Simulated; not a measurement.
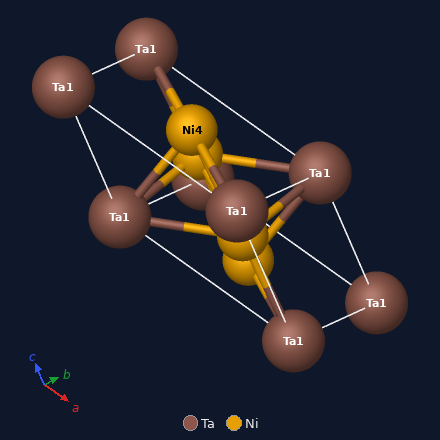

The system is TaNi3 (I4/mmm, No. 139; 4 atoms in the cell); the picture shows the reference structure. The energy is mapped over volume and a fixed ferromagnetic moment. The first coordinate is: volume per atom; the second: total spin moment of the cell, held fixed. Nothing is relaxed (shape and fractional coordinates fixed). The grid has 5 × 7 points. Points are written as (first, second). All energies are given in meV/atom relative to the lowest grid point. The moment is held fixed and parallel; antiferromagnetic orders weren't tried. Method: DFT PBE, scalar-relativistic, plane waves, PAW. Settings: cutoff 520 eV, k-mesh 16×16×16, gaussian smearing 0.15 eV.

Its coordinates:

```xyz
4
Lattice="-1.8184 1.8184 3.7465 1.8184 -1.8184 3.7465 1.8184 1.8184 -3.7465" Properties=species:S:1:pos:R:3 pbc="T T T"
Ta    0.0000    0.0000    0.0000
Ni    0.0000    1.8184    1.8733
Ni    1.8184    0.0000    1.8733
Ni    0.0000    0.0000    3.7465
```

Range: volume per atom from 10.16 to 14.62 Å³; total spin moment of the cell, held fixed from 0.0 to 3.0 μB.

### What landscape does the calculation give?

The lowest grid point is at (12.39 Å³, 0.0 μB). It lies on the edge of the map, which is a mirror line here (the non-magnetic state). The highest grid point, (10.16 Å³, 3.0 μB), lies 866 meV/atom above the lowest.

| second ↓, first → | 10.16 | 11.27 | 12.39 | 13.50 | 14.62 |
| --- | --- | --- | --- | --- | --- |
| 3.0 | 866 | 483 | 344 | 356 | 460 |
| 2.5 | 748 | 381 | 256 | 279 | 393 |
| 2.0 | 644 | 294 | 182 | 216 | 338 |
| 1.5 | 552 | 217 | 117 | 160 | 291 |
| 1.0 | 474 | 150 | 60 | 111 | 249 |
| 0.5 | 418 | 100 | 16 | 73 | 215 |
| 0.0 | 397 | 82 | 0 | 59 | 203 |

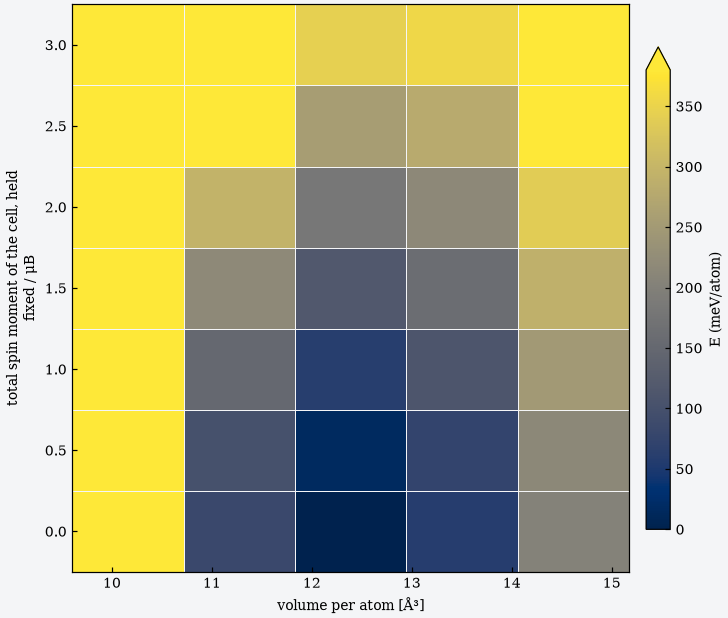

In the figure: one coloured cell a grid point, one colour for all values above the top of the scale.

Time for the 35 points that were run: 28 min on 4 threads of Arm Neoverse V1, with other jobs on the host.
